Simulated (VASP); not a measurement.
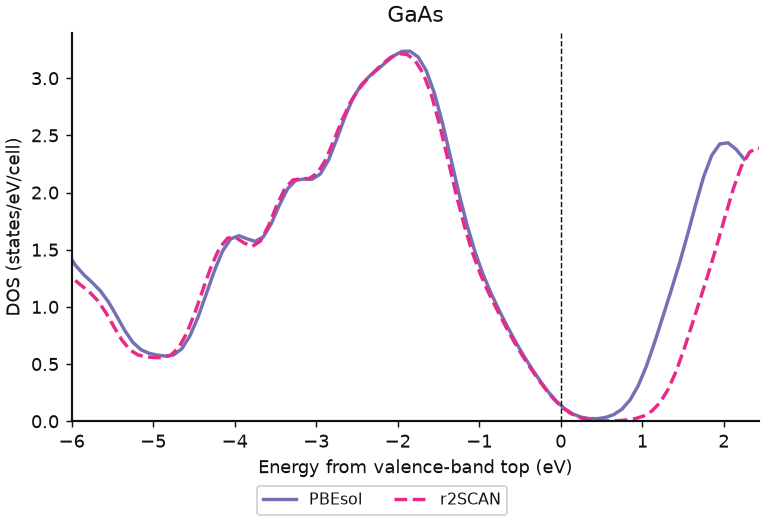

Total densities of states of wurtzite GaAs, space group P6_3mc, 4 atoms in the cell (a = 3.991 Å, c = 6.580 Å (hexagonal axes)), by two methods on the same cell. The DOS curves are built from the levels of the k mesh with Gaussians 0.55 eV wide, which also blur the band edges; ripples of that width can come from the mesh. Each is counted from its own valence-band top.

> What changes from one method to the other?

PBEsol gives a gap of 0.43 eV and r2SCAN gives a gap of 0.97 eV.

Settings. PBEsol: VASP PAW PBE potentials, release 64 (Ga_d, As), no spin polarisation, no spin-orbit coupling, 12×12×6 k mesh, 520 eV cutoff, Gaussian smearing of 0.02 eV (VASP). r2SCAN: VASP PAW PBE potentials, release 64 (Ga_d, As), no spin polarisation, no spin-orbit coupling, 12×12×6 k mesh, 520 eV cutoff, Gaussian smearing of 0.02 eV (VASP 6.6.1).

Gaps are the smallest over all k points computed. The PAW data sets were made with another functional. Spin-orbit coupling is left out, which matters for As. LDA, GGA and most meta-GGA functionals understate gaps. The usual form of GaAs is zincblende. The cell was derived from a database entry in an earlier step, so it needn't be the measured one.

Wall-clock times with 4 atoms in the input: PBEsol band structure, 3.6 min; r2SCAN band structure, 19 min. They ran on one MPI rank of Intel Xeon 6975P-C (Granite Rapids). Launch command: `mpirun -np 1 vasp_std > vasp.out`. The times give a sense of scale, and aren't a controlled comparison. The hosts were shared, so the times are rough.
